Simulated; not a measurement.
Geometry relaxation of Al3Ga4SiN8 (charge −1) (part 2 of 2)

Continued. System: Al3Ga4SiN8 (defect cell, 16 atoms in the cell, total charge −1). Method: DFT, PBE, plane waves, PAW, no spin polarisation; cutoff 420 eV, 5×4×6 k-mesh, Gaussian smearing of 0.01 eV. The structure derives from a Materials Project entry. Some settings of this run were made unusual or wrong on purpose.

Geometry of the input (Å; fractional positions):
```
3.1683  3.1683  -4.4631
-3.1683  3.1683  4.4631
3.1683  -3.1683  4.4631
Si 0.5000  0.5000  0.5000
Al 0.5000  -0.0000  -0.0000
Al -0.0000  -0.0024  0.4976
Al 0.0000  0.5024  0.0024
Ga 0.5057  0.5028  0.0028
Ga 0.4943  -0.0028  0.4972
Ga 0.0000  -0.0028  0.0028
Ga -0.0000  0.5028  0.4972
N  0.2618  0.3749  0.6131
N  0.2497  0.8687  0.1189
N  0.7382  0.8512  0.6131
N  0.7503  0.3692  0.1189
N  0.2618  0.3869  0.1488
N  0.2497  0.8811  0.6308
N  0.7503  0.8811  0.1313
N  0.7382  0.3869  0.6251
```

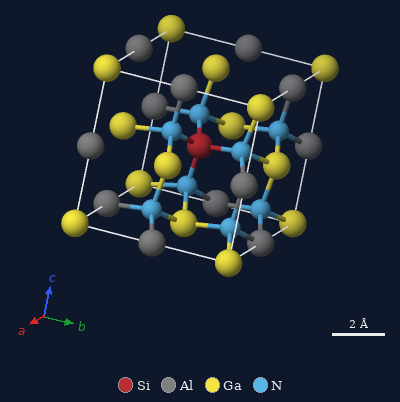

Figure 1. The geometry at step 3 of the log (ball-and-stick view of the cell of the calculation, seen slightly off an axis).

```
SCF converged after 6 iterations
Free energy (F): -20452.216633 eV
Harris-Foulkes:  -20452.216633 eV  (|F-HF|=2.23e-8)
Internal energy: -20452.216366 eV  (E = F + TS)
E sigma→0 (E₀):  -20452.216499 eV
Entropy (-TS):   -0.000267 eV (-0.017 meV/atom)
Fermi energy:    12.288881 eV
--- Per-component energies (eV) ---
  E_band       = -7.358829
  E_kinetic    = 1652.423533
  E_local      = -9815.097656  (includes V_loc(G=0)·N_el)
  E_nonlocal   = 2136.550651
  E_hartree    = 4427.957507
  E_xc         = -945.644639
  E_vxc        = -996.362954  (∫ρ·V_xc dr)
  E_paw        = -10906.538355  (= ΣΔE_a)
  E_vpaw       = -1840.785304  (= ΣTr[D̂ρ^β])
  E_aug_tail   = 0.000502  (compensation charges beyond the density's cutoff)
  E_ewald      = -7001.867908
  E_smearing   = -0.000267  (= −TS)
  E_closure    = 0.000000  (closes the sum)
  E_deformation_potential = -17.197924  (in the stress; not in F)
  Σ components = -20452.216633   (vs F -20452.216633, Δ=0.00e0)
--- Forces (eV/Å), atoms counted from 1 ---
  atom   1  Si     0.00591506     0.01545362     0.00337251
  atom   2  Al    -0.00070087    -0.00207681     0.00259237
  atom   3  Al    -0.00022102    -0.00114698    -0.00211683
  atom   4  Al    -0.00196780     0.00522417     0.00413126
  atom   5  Ga     0.00223635     0.00345937    -0.00033774
  atom   6  Ga    -0.00861970    -0.00501009    -0.00261090
  atom   7  Ga     0.00810618    -0.00687836    -0.00295884
  atom   8  Ga    -0.00356816     0.00206369     0.00002483
  atom   9  N      0.00037591     0.00445676    -0.00807416
  atom  10  N      0.00030930     0.00374875     0.00269490
  atom  11  N     -0.00008724    -0.01490546    -0.00624902
  atom  12  N     -0.00012176    -0.00310335     0.00004090
  atom  13  N      0.00795971    -0.00388000     0.00638845
  atom  14  N      0.00534923     0.00358045    -0.00222760
  atom  15  N     -0.00316254     0.00347308    -0.00236107
  atom  16  N     -0.01183624    -0.00449063     0.00768074
  max |Σ_I F_I| component: 3.36e-5 eV/Å
--- Band table (eV; the first three rows and the last of 62) ---
  k-point 0: bands = ["-7.6323", "-6.2898", "-6.1618", "-5.9922", "-5.9882", "-5.8259", "-5.7802", "-5.7736", "-4.8555", "-4.8317", "-4.8301", "-4.8242", "-4.8148", "-4.7930", "-4.7500", "-4.7400", "-4.7331", "-4.7244", "-4.6988", "-4.6883", "-4.6678", "-4.2841", "-4.2787", "-4.0154", "-3.8751", "-3.5679", "-3.5668", "-3.5247", "0.7630", "1.3811", "1.3860", "1.9074", "2.2759", "2.6202", "3.0176", "5.1944", "5.1968", "5.2929", "5.9429", "5.9464", "6.0091", "6.8826", "6.8843", "6.9077", "7.2327", "7.4915", "7.4953", "7.5609", "7.6180", "7.7324", "8.0472", "8.0475", "10.3923", "11.1089", "11.1170", "11.5763", "12.9422", "12.9438", "13.1712", "13.9424", "14.3544", "15.2742", "16.3736", "16.8226", "16.9903", "16.9939", "17.3957", "17.7908", "17.8818"]
  k-point 1: bands = ["-7.5570", "-6.3066", "-6.1638", "-5.9970", "-5.9920", "-5.8323", "-5.7994", "-5.7752", "-4.8494", "-4.8378", "-4.8308", "-4.8275", "-4.8181", "-4.7821", "-4.7536", "-4.7378", "-4.7366", "-4.7223", "-4.7046", "-4.6999", "-4.6722", "-4.3536", "-4.2475", "-4.0849", "-3.8865", "-3.6111", "-3.5898", "-3.5552", "0.9074", "1.5245", "1.6738", "2.1341", "2.4290", "2.7664", "3.1371", "4.9382", "5.1492", "5.1973", "5.7479", "5.8021", "6.0612", "6.5406", "6.7550", "6.8128", "7.0719", "7.1004", "7.3254", "7.3975", "7.4702", "7.5622", "7.8618", "8.0037", "10.9220", "11.4344", "11.4960", "11.8549", "13.0938", "13.3343", "13.5405", "14.2375", "14.5748", "15.4881", "16.2040", "16.3755", "16.4604", "16.7813", "17.2824", "17.7891", "18.0253"]
  k-point 2: bands = ["-7.3671", "-6.4248", "-6.1237", "-6.0005", "-5.9970", "-5.8642", "-5.8331", "-5.7783", "-4.8522", "-4.8290", "-4.8256", "-4.8223", "-4.8178", "-4.7790", "-4.7583", "-4.7508", "-4.7429", "-4.7268", "-4.7124", "-4.7068", "-4.6837", "-4.5518", "-4.1694", "-4.1457", "-3.9189", "-3.7068", "-3.6363", "-3.5991", "1.2507", "1.9220", "2.2247", "2.6778", "2.8194", "3.0698", "3.3461", "4.5101", "4.8617", "4.9225", "5.6562", "5.7245", "5.7986", "6.1388", "6.1552", "6.2649", "6.3194", "6.7718", "6.7865", "7.1478", "7.3965", "7.5493", "7.8066", "7.8844", "11.7572", "12.1783", "12.2856", "12.5548", "13.2545", "13.8343", "14.1691", "14.5927", "14.9213", "15.4552", "15.7995", "15.8159", "16.3698", "17.1837", "17.4161", "17.9250", "18.1306"]
  k-point 61: bands = ["-7.3663", "-6.3491", "-6.2004", "-6.0003", "-5.9929", "-5.8613", "-5.8304", "-5.7876", "-4.8525", "-4.8373", "-4.8308", "-4.8236", "-4.8208", "-4.7683", "-4.7613", "-4.7448", "-4.7419", "-4.7291", "-4.7247", "-4.7017", "-4.6794", "-4.4647", "-4.3190", "-4.1487", "-3.9093", "-3.7400", "-3.6479", "-3.5026", "1.2622", "1.9910", "2.2459", "2.6720", "2.8083", "3.1147", "3.3828", "4.2532", "5.0173", "5.1041", "5.3053", "5.8261", "5.8694", "6.0358", "6.1508", "6.2333", "6.5743", "6.7065", "6.8962", "7.1672", "7.2456", "7.4048", "7.5877", "7.9176", "11.8559", "12.1858", "12.3813", "12.5813", "13.4935", "13.7383", "14.3366", "14.8277", "15.0343", "15.3227", "15.5309", "15.9735", "16.4828", "16.9259", "17.2534", "17.8254", "18.1635"]
--- Relaxed structure (4 steps of the walk, 4 accepted, 0 SCFs on fresh bases) ---
  F+E_penalty+E_count = -20452.21663254 eV   max|allowed force component| = 1.546e-2 eV/Å
  atoms:
    - { symbol: Si, position: [0.5002660310356282, 0.5000998564078465, 0.5000384059518241] }
    - { symbol: Al, position: [0.5000864975726242, 3.660268637806219e-5, -2.208291584199218e-5] }
    - { symbol: Al, position: [-0.0002743608524559127, -0.0016025224305709629, 0.49830087825373565] }
    - { symbol: Al, position: [-0.00019547271470399252, 0.501162449803408, 0.00131572154124171] }
    - { symbol: Ga, position: [0.49905430319487176, 0.499547427091959, -0.000363930602072418] }
    - { symbol: Ga, position: [0.5015257618240273, 0.0008093412527966544, 0.5009686076717401] }
    - { symbol: Ga, position: [-0.00036679347387630893, 0.0004206345727164456, -0.0004245563388219517] }
    - { symbol: Ga, position: [-0.00023313242464253293, 0.49947243471728586, 0.5003154256674036] }
    - { symbol: N, position: [0.2637751921528186, 0.3740719868490981, 0.6101878989495874] }
    - { symbol: N, position: [0.24896483236031036, 0.8688595014679726, 0.11982635063680885] }
    - { symbol: N, position: [0.7367229896982715, 0.8468557326053232, 0.6105947718019005] }
    - { symbol: N, position: [0.7510078760606728, 0.3708635614346915, 0.1198334841546061] }
    - { symbol: N, position: [0.26352366738773253, 0.3894933284328469, 0.15325648892002067] }
    - { symbol: N, position: [0.24857986404721902, 0.8801133810747648, 0.6289367185402481] }
    - { symbol: N, position: [0.7509529776627815, 0.8800314970041683, 0.13126827299095614] }
    - { symbol: N, position: [0.7366097664687217, 0.38976478702931616, 0.6259675447766642] }
```

### Trajectory as extended XYZ (Å, eV, eV/Å), 4 frames, from step=1 to step=4
```
16
Lattice="3.1683 3.1683 -4.4631 -3.1683 3.1683 4.4631 3.1683 -3.1683 4.4631" Properties=species:S:1:pos:R:3:forces:R:3 step=1 energy=-20452.17796
Si    1.5841    1.5841    2.2316    0.0104   0.0231  -0.0114
Al    1.5841    1.5841   -2.2316    0.0064   0.0088  -0.0026
Al    1.5841   -1.5841    2.2098   -0.0032  -0.0192   0.2968
Al   -1.5841    1.5841    2.2533    0.0011  -0.0196  -0.3226
Ga    0.0179    3.1862    0.0000   -0.2264  -0.2414   0.0155
Ga    3.1504   -0.0179    0.0000    0.2652   0.2574   0.0106
Ga    0.0179   -0.0179    0.0000   -0.2578   0.2393   0.0115
Ga   -0.0179    0.0179    4.4631    0.2250  -0.2513   0.0126
N     1.5841    0.0749    3.2407    0.0038   0.1845  -0.2164
N    -1.5841    3.1667    3.2931   -0.0048  -0.0956  -0.0105
N     1.5841    3.0934    3.2407    0.0063  -0.1863  -0.2288
N     1.5841    3.1699   -1.1700    0.0061   0.1015  -0.0040
N     0.0749    1.5841    1.2224    0.1517   0.0071   0.2209
N    -0.0016    1.5841    5.6332   -0.1210  -0.0113   0.0123
N     0.0016    4.7524    1.1700    0.1069  -0.0039  -0.0014
N     3.0934    1.5841    1.2224   -0.1698   0.0070   0.2178
16
Lattice="3.1683 3.1683 -4.4631 -3.1683 3.1683 4.4631 3.1683 -3.1683 4.4631" Properties=species:S:1:pos:R:3:forces:R:3 step=2 energy=-20452.20211
Si    1.5842    1.5846    2.2306    0.0092   0.0147  -0.0015
Al    1.5840    1.5840   -2.2318    0.0045   0.0056  -0.0031
Al    1.5836   -1.5844    2.2146   -0.0020  -0.0122   0.1330
Al   -1.5843    1.5837    2.2488    0.0006  -0.0131  -0.1572
Ga    0.0090    3.1767    0.0002   -0.1004  -0.1053   0.0103
Ga    3.1609   -0.0081    0.0003    0.1238   0.1172   0.0090
Ga    0.0079   -0.0084    0.0004   -0.1194   0.1033   0.0091
Ga   -0.0086    0.0083    4.4634    0.0986  -0.1133   0.0093
N     1.5844    0.0779    3.2332    0.0016   0.1585  -0.1621
N    -1.5841    3.1644    3.2967   -0.0052  -0.0499   0.0014
N     1.5845    3.0907    3.2329    0.0047  -0.1609  -0.1745
N     1.5844    3.1718   -1.1668    0.0025   0.0559   0.0070
N     0.0764    1.5844    1.2299    0.1457   0.0046   0.1626
N    -0.0046    1.5839    5.6302   -0.0683  -0.0088   0.0001
N     0.0038    4.7522    1.1666    0.0609  -0.0029  -0.0076
N     3.0915    1.5845    1.2296   -0.1567   0.0066   0.1641
16
Lattice="3.1683 3.1683 -4.4631 -3.1683 3.1683 4.4631 3.1683 -3.1683 4.4631" Properties=species:S:1:pos:R:3:forces:R:3 step=3 energy=-20452.21639
Si    1.5847    1.5852    2.2302   -0.0026  -0.0061   0.0108
Al    1.5839    1.5841   -2.2321    0.0042   0.0035   0.0060
Al    1.5831   -1.5850    2.2170   -0.0058   0.0010   0.0358
Al   -1.5844    1.5831    2.2449   -0.0023  -0.0005  -0.0340
Ga   -0.0006    3.1668    0.0008   -0.0174  -0.0134  -0.0041
Ga    3.1728    0.0028    0.0011    0.0117   0.0159  -0.0017
Ga   -0.0033    0.0012    0.0013   -0.0120   0.0074   0.0022
Ga    0.0009   -0.0021    4.4639    0.0135  -0.0182  -0.0069
N     1.5845    0.0887    3.2179   -0.0083  -0.0253  -0.0268
N    -1.5843    3.1616    3.3020   -0.0029   0.0082  -0.0100
N     1.5853    3.0799    3.2164    0.0030   0.0419   0.0002
N     1.5846    3.1746   -1.1618    0.0009  -0.0042  -0.0090
N     0.0869    1.5848    1.2450   -0.0168  -0.0174   0.0110
N    -0.0085    1.5833    5.6255    0.0051   0.0019   0.0112
N     0.0067    4.7517    1.1617    0.0018   0.0078   0.0111
N     3.0807    1.5854    1.2451    0.0280  -0.0024   0.0043
16
Lattice="3.1683 3.1683 -4.4631 -3.1683 3.1683 4.4631 3.1683 -3.1683 4.4631" Properties=species:S:1:pos:R:3:forces:R:3 step=4 energy=-20452.21663
Si    1.5848    1.5852    2.2310    0.0059   0.0155   0.0034
Al    1.5842    1.5846   -2.2319   -0.0007  -0.0021   0.0026
Al    1.5830   -1.5847    2.2181   -0.0002  -0.0011  -0.0021
Al   -1.5843    1.5830    2.2435   -0.0020   0.0052   0.0041
Ga   -0.0027    3.1650    0.0006    0.0022   0.0035  -0.0003
Ga    3.1736    0.0043    0.0011   -0.0086  -0.0050  -0.0026
Ga   -0.0038    0.0015    0.0016    0.0081  -0.0069  -0.0030
Ga    0.0019   -0.0034    4.4632   -0.0036   0.0021   0.0000
N     1.5838    0.0876    3.2156    0.0004   0.0045  -0.0081
N    -1.5844    3.1619    3.3015    0.0003   0.0037   0.0027
N     1.5856    3.0827    3.2167   -0.0001  -0.0149  -0.0062
N     1.5841    3.1747   -1.1618   -0.0001  -0.0031   0.0000
N     0.0865    1.5834    1.2462    0.0080  -0.0039   0.0064
N    -0.0082    1.5834    5.6257    0.0053   0.0036  -0.0022
N     0.0069    4.7515    1.1620   -0.0032   0.0035  -0.0024
N     3.0821    1.5854    1.2458   -0.0118  -0.0045   0.0077
```

### Outcome

| quantity | value |
| --- | --- |
| outcome | converged |
| electrons treated | 106 |
| free energy | −20452.2166 eV |
| Fermi energy | 12.289 eV |
| gap on the k-point mesh | none (metallic) |
| final volume | 179.20 Å³ |
| largest force (length of the vector) at the end | 0.017 eV/Å |
| wall time | 90 s (CPU time 5.7 min) |
| peak memory | 0.98 GiB |

### Notes

The input was spoiled on purpose: a mesh that breaks the symmetry (`kpoints.mp_grid.grid`). The run converged; whether the setting changed the result can't be told without a sound run beside it. The program warns: the k-point mesh lowers the symmetry that the run can use.

Hardware: 4 threads of Intel Xeon at 2.7 GHz. The host was shared with other jobs. The program was a development build.
